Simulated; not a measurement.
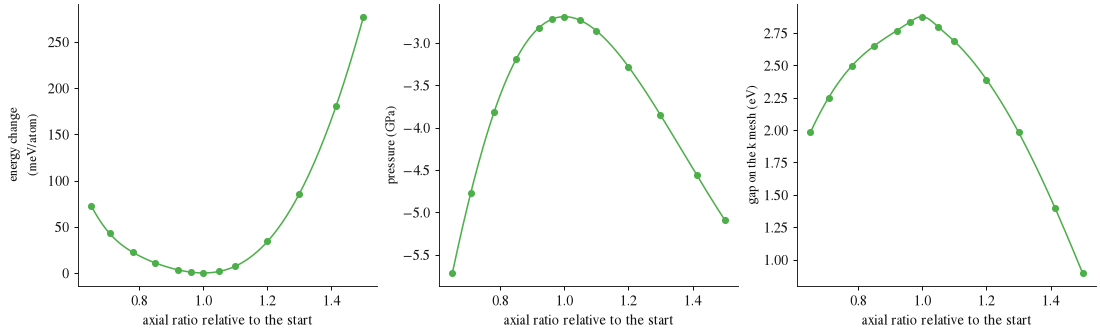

Computed with an electronic-structure code: deformation of a crystal at fixed volume, lengths along the axis scaled against those across it, fractional coordinates fixed, by plane-wave density functional theory with PAW datasets, free energies less that of the undisturbed cell, pressure positive in compression; scalar-relativistic. Level: LDA, no spin polarisation.

wave cutoff 420 eV; k mesh 8×8×8; occupations Gaussian; smearing width 0.05 eV; k shift (0, 0, 0) (mesh steps); start as given; path tetragonal; axis direction (0, 0, 1) (Cartesian unit vector).

The given structure:
```
CELL_PARAMETERS angstrom
0.00000 3.30000 3.30000
3.30000 0.00000 3.30000
3.30000 3.30000 0.00000
ATOMIC_POSITIONS crystal
Ca 0.00000 0.00000 0.00000
Se 0.75000 0.75000 0.75000
```

Energy change, pressure and gap on the k mesh against relative axial ratio for CaSe, space group F-43m (No. 216).

The energy change is 72 meV/atom at relative axial ratio 0.650 and 277 meV/atom at 1.500; the lowest computed point is at relative axial ratio 1.000 (0 meV/atom), in a single well. The pressure goes from −5.716 GPa at relative axial ratio 0.650 to −5.086 GPa at 1.500, not monotonically, with a high of −2.691 GPa at 1.000. The gap on the k mesh stays open and runs from 1.982 eV at relative axial ratio 0.650 to 0.897 eV at 1.500, with its largest value, 2.876 eV, at 1.000.

Keep in mind: reference crystal is not relaxed.

Run times: 13 of the runs behind this (LDA single point; inputs of 2 atoms) needed 2.3 to 5.9 s of wall time each (median 4.5 s), on one thread (processor not recorded). Launch command: `dft run input.yaml --threads 1 --pin off --max-ram 1228MiB --backend cpu --events-out ev --progress --plain --runs-dir out`. The program was a development build.
